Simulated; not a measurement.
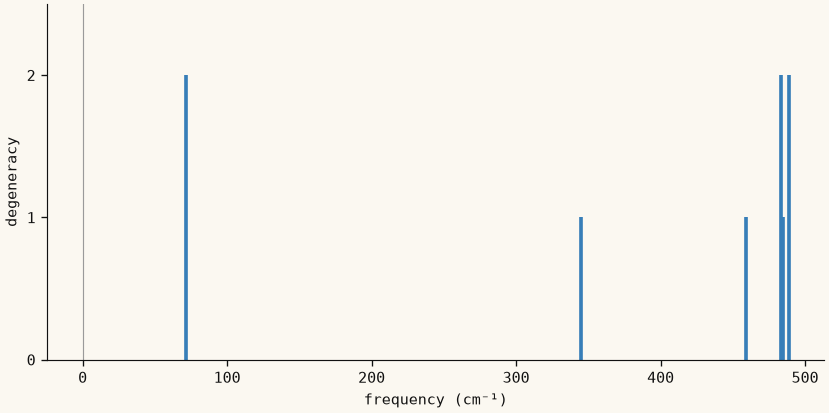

Figure. Zone-centre optical phonon frequencies (the three acoustic modes are left out) for AlP, space group P6_3mc (No. 186).

No frequency is imaginary, so the structure is stable to these displacements (zone-boundary modes weren't tested here). The highest mode lies at 488.8 cm⁻¹ (without the field of polar modes). The optical modes lie at 71.6 (×2), 345.0, 459.0, 483.0 (×2), 484.6, 488.8 (×2) cm⁻¹.

How it was computed, with an electronic-structure code: harmonic phonon frequencies at the zone centre with atoms at rest in the given cell, without the long-range term of polar modes, the three translations left out, imaginary frequencies are negative; plane waves with PAW datasets, Γ-centred k mesh. Level: PBEsol, no spin polarisation.

- wave cutoff: 420 eV
- k mesh: 12×12×6
- occupations: fixed
- pressure: 11 GPa
- phonon method: linear response

Starting cell:
```
CELL_PARAMETERS angstrom
3.72907 0.00000 0.00000
-1.86453 3.22947 0.00000
0.00000 0.00000 6.13363
ATOMIC_POSITIONS crystal
Al 0.33333 0.66667 0.00041
Al 0.66667 0.33333 0.50041
P 0.33333 0.66667 0.37459
P 0.66667 0.33333 0.87459
```

Input of the run:
```
crystal:
  lattice:
    - [3.7290655849, 0.0, 0.0]
    - [-1.8645327925, 3.2294655289, 0.0]
    - [0.0, 0.0, 6.1336259427]
  atoms:
    - { symbol: Al, position: [0.3333333333, 0.6666666667, 0.0004075893] }
    - { symbol: Al, position: [0.6666666667, 0.3333333333, 0.5004075893] }
    - { symbol: P, position: [0.3333333333, 0.6666666667, 0.3745924107] }
    - { symbol: P, position: [0.6666666667, 0.3333333333, 0.8745924107] }
basis:
  ecutwfc: 420
kpoints:
  mp_grid: { grid: [12, 12, 6] }
hamiltonian:
  xc: pbesol
scf:
  occupations: { method: fixed }
output:
  eigenvalues: true
phonons:
  method: dfpt
  dielectric: true
  rigid_motions: translations
  eigenvectors: true
```

Launched with:
```bash
dft run input.yaml --threads 1 --pin off --max-ram 3072MiB --backend cpu --events-out ev --progress --plain --runs-dir out
```

Cost: the PBEsol phonon run behind this took 2.6 min of wall time on one thread of AMD EPYC 7R43 (Zen 3), with a peak memory of 1.2 GiB. The host was shared, so the time is rough. The program was a development build.
